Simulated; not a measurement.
This input was run:

```yaml
crystal:
  lattice:
    - [0.0, 2.5575, 2.5575]
    - [2.5575, 0.0, 2.5575]
    - [2.5575, 2.5575, 0.0]
  atoms:
    - { symbol: Hf, position: [0.0, 0.0, 0.0] }
    - { symbol: O, position: [0.75, 0.75, 0.75] }
    - { symbol: O, position: [0.25, 0.25, 0.25] }
kpoints:
  mp_grid: { grid: [9, 9, 9] }
  band_path:
    path:
      - [0.0, 0.0, 0.0]
      - [0.5, 0.0, 0.5]
      - [0.5, 0.25, 0.75]
      - [0.375, 0.375, 0.75]
      - [0.0, 0.0, 0.0]
      - [0.5, 0.5, 0.5]
      - [0.625, 0.25, 0.625]
      - [0.5, 0.25, 0.75]
    npoints: 6
scf:
  occupations: { method: fermi_dirac, width: 0.05 }
hamiltonian:
  xc: r2scan
  pseudopotentials: { kind: all_electron, lapw: { basis_error: 0.002 } }
output:
  forces: true
  stress: true
  eigenvalues: true
```

System: fluorite-type HfO₂, space group Fm-3m, 3 atoms in the primitive cell.

Method: r2SCAN, all-electron LAPW, no spin polarisation, no spin-orbit coupling, 9×9×9 k mesh, Fermi-Dirac smearing of 0.05 eV.

What will the band structure look like? The path is Γ–X–W–K–Γ–L–U–W.

The bands leave a gap. The gap along this path is 4.20 eV and direct: both edges lie at X. The top valence level at X is a single band, not degenerate (spin aside). The top valence band spans 1.9 eV and the lowest conduction band 1.0 eV. The direct gaps are 4.96 eV at Γ, 5.03 eV at K and 4.20 eV at X.

Spin-orbit coupling is left out, which matters for Hf. LDA, GGA and most meta-GGA functionals understate gaps. The cell is at −9 GPa in this functional. The usual form of HfO2 is monoclinic (baddeleyite).

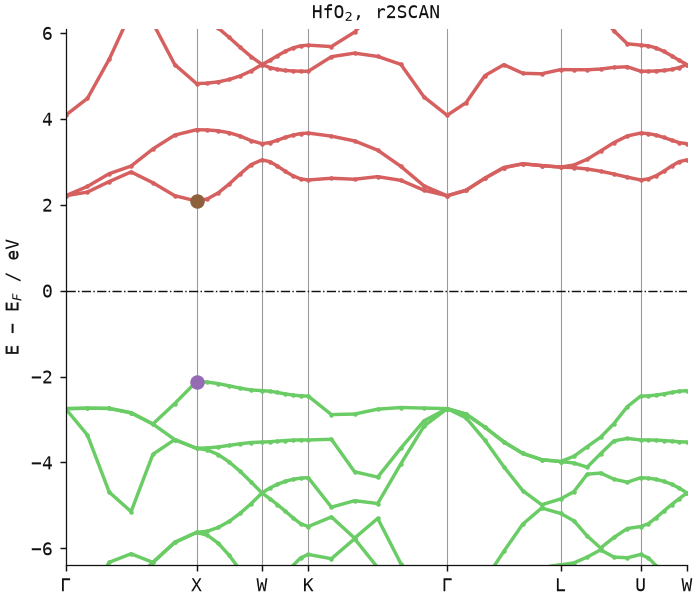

Band structure. Energies are counted from the Fermi level. The path runs straight from each named point to the next. The path has few k points, so lines between them are rough.

The r2SCAN band structure behind this (3 atoms in its input) took 16 s (wall time) on 2 threads of AMD EPYC 7R43 (Zen 3), with a peak memory of 0.44 GiB. Launch command: `dft run input.yaml --threads 2 --pin off --max-ram 8192MiB --backend cpu --events-out ev --progress --plain --runs-dir out`. The host was shared, so the time is rough. The program was a development build.
